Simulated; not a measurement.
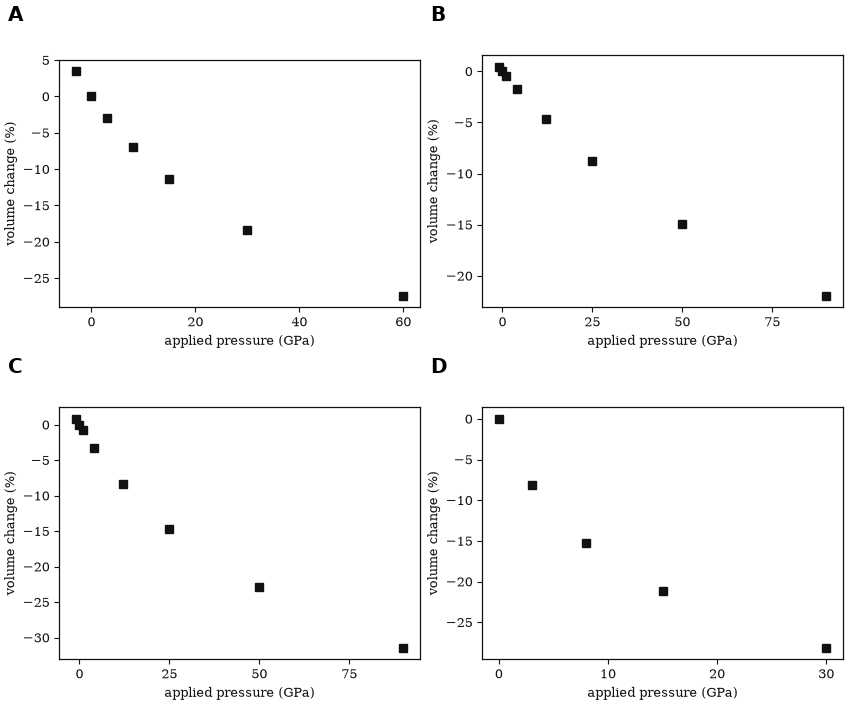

Each panel shows the volume change against applied pressure for one of these solids: SiC, P6_3mc (No. 186), 10.3 Å³/atom; SnO, P4/nmm (No. 129), 17.9 Å³/atom; TiAl₃, Pm-3m (No. 221), 15.5 Å³/atom; YAu, Pm-3m (No. 221), 23.0 Å³/atom.

Computed with an electronic-structure code: volume, enthalpy and cell of a crystal along a series of hydrostatic pressures at zero temperature, keeping its symmetry; changes are against the given cell; the k mesh follows the cell and the gap; plane waves with PAW datasets, Γ-centred k mesh; energies extrapolated to zero smearing. Level: r2SCAN, no spin polarisation.

Which panel belongs to which solid?

Answer. A is YAu (volume change from −27.43 % to 3.46 %); B is SiC (volume change from −21.93 % to 0.44 %); C is TiAl₃ (volume change from −31.41 % to 0.83 %); D is SnO (volume change from −28.11 % to 0.00 %).

For SiC, limits of the calculation: far from the equilibrium volume.

For SnO, limits of the calculation: a crossing between the sampled k points may be missed; narrow smearing for a metal; structure snapped to symmetry.

For TiAl₃, limits of the calculation: far from the equilibrium volume.

For YAu, limits of the calculation: far from the equilibrium volume.

Time and hardware: 28 timed runs behind this (inputs of 2 to 8 atoms) needed 6.8 s to 5.5 min of wall time each (median 35 s), on 1 to 2 threads of various Arm Neoverse and Intel Xeon processors. Launch command of the longest: `dft run input.yaml --threads 2 --pin off --max-ram 5120MiB --backend cpu --events-out ev --progress --plain --runs-dir out`. The hosts were shared, and the program was a development build.
